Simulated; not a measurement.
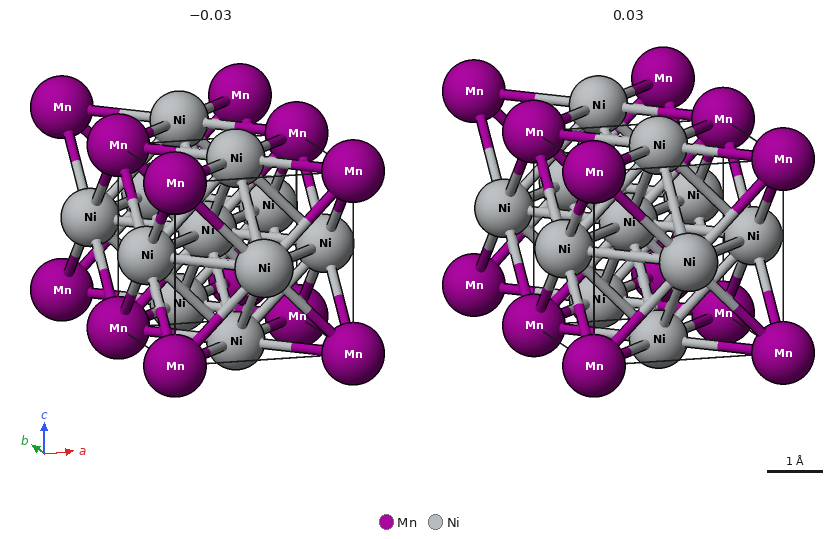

Solid MnNi3 (set up in Pm-3m), under equal strain along all axes (cell held, atoms fixed by symmetry), with energies (extrapolated to zero smearing) counted from the relaxed crystal, which is the row at zero. The picture shows the first and the last member. Style: ball-and-stick. Shown: the cell of the calculation, repeated 1 × 2 × 1 with one cell outlined, slightly off an axis.

Computed with an electronic-structure code: DFT PBEsol, scalar-relativistic, plane waves, PAW. (plane-wave cutoff 420 eV; k-point mesh 16 × 16 × 16; occupations gaussian; smearing width 0.1 eV; collinear spin)

| strain | energy (meV/atom) | a (Å) |
| --- | --- | --- |
| −0.03 | 63.71 | 3.399 |
| −0.02 | 27.30 | 3.434 |
| −0.01 | 6.60 | 3.469 |
| 0.0 | 0.00 | 3.504 |
| 0.01 | 5.99 | 3.540 |
| 0.02 | ? | ? |
| 0.03 | 49.81 | 3.610 |

Estimate the missing row from the others, and compare with the calculation.

Answer. A parabola through three neighbouring rows (0.0, 0.01, 0.03) gives, with Lagrange weights, (−0.3333)(0.00) + (1.0000)(5.99) + (0.3333)(49.81) = 22.59 meV/atom. The calculation gives 23.06 meV/atom (a = 3.575 Å). The estimate is 0.47 meV/atom too low. From the first member to the last: Mn–Ni 2.404 → 2.552 Å, Ni–Ni 2.404 → 2.552 Å.

The whole series:

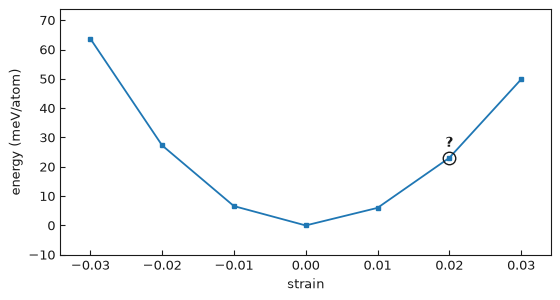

The cells carry a magnetic moment (4.1 to 5.0 μB per cell, summed over the sites, first to last member); only the order that this cell allows was tried.

Whether another phase lies lower wasn't checked.

Cost: 7 of the runs behind this (PBEsol single point; inputs of 4 atoms) took 23 to 28 s of wall time each (median 24 s), on one thread of AMD EPYC 9R45 (Zen 5). Launch command: `dft run input.yaml --threads 1 --pin off --max-ram 2560MiB --backend cpu --events-out ev --progress --plain --runs-dir out`. The hosts were shared with other jobs. The program was a development build.
